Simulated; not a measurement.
System: LaSb, space group Fm-3m (No. 225).

Structure:
```cif
data_structure
_symmetry_space_group_name_H-M 'P 1'
_symmetry_Int_Tables_number 1
_cell_length_a 4.5891
_cell_length_b 4.5891
_cell_length_c 4.5891
_cell_angle_alpha 60.000
_cell_angle_beta 60.000
_cell_angle_gamma 60.000
_cell_volume 68.34
loop_
_atom_site_label
_atom_site_type_symbol
_atom_site_fract_x
_atom_site_fract_y
_atom_site_fract_z
_atom_site_occupancy
La1 La 0.00000 0.00000 0.00000 1
Sb1 Sb 0.50000 0.50000 0.50000 1
```

How it was computed, with an electronic-structure code: plane-wave DFT, no spin polarisation; energies at scaled volumes of the given cell, shape and fractions fixed, counted from the fit's minimum, third-order Birch-Murnaghan fit. Level: LDA.

k mesh 7×7×7; occupations Fermi–Dirac; smearing width 0.05 eV; potentials built-in PAW; wave cutoff 420 eV; density cutoff 1680 eV.

Predict the energy against volume. The volume takes the values 32.12, 32.80, 33.49, 34.17, 34.85, 35.54, 36.22 Å³/atom.

A third-order Birch–Murnaghan fit gives V0 = 32.80 Å³/atom, B0 = 61.4 GPa and B′ = 4.3. The energy is 2.80 meV/atom at volume 32.12 Å³/atom and 57.39 meV/atom at 36.22 Å³/atom; the lowest computed point is at volume 32.80 Å³/atom (0.00 meV/atom), and no other minimum shows.

| volume (Å³/atom) | energy (meV/atom) |
| --- | --- |
| 32.12 | 2.80 |
| 32.80 | 0.00 |
| 33.49 | 2.65 |
| 34.17 | 10.20 |
| 34.85 | 22.14 |
| 35.54 | 38.00 |
| 36.22 | 57.39 |

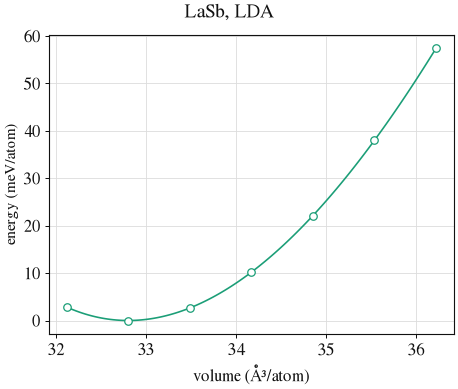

Time and hardware: the LDA equation of state behind this (2 atoms in its input) needed 5.7 s of wall time on 2 threads of Intel Xeon 6975P-C (Granite Rapids). The host was shared with other jobs. The program was a development build.
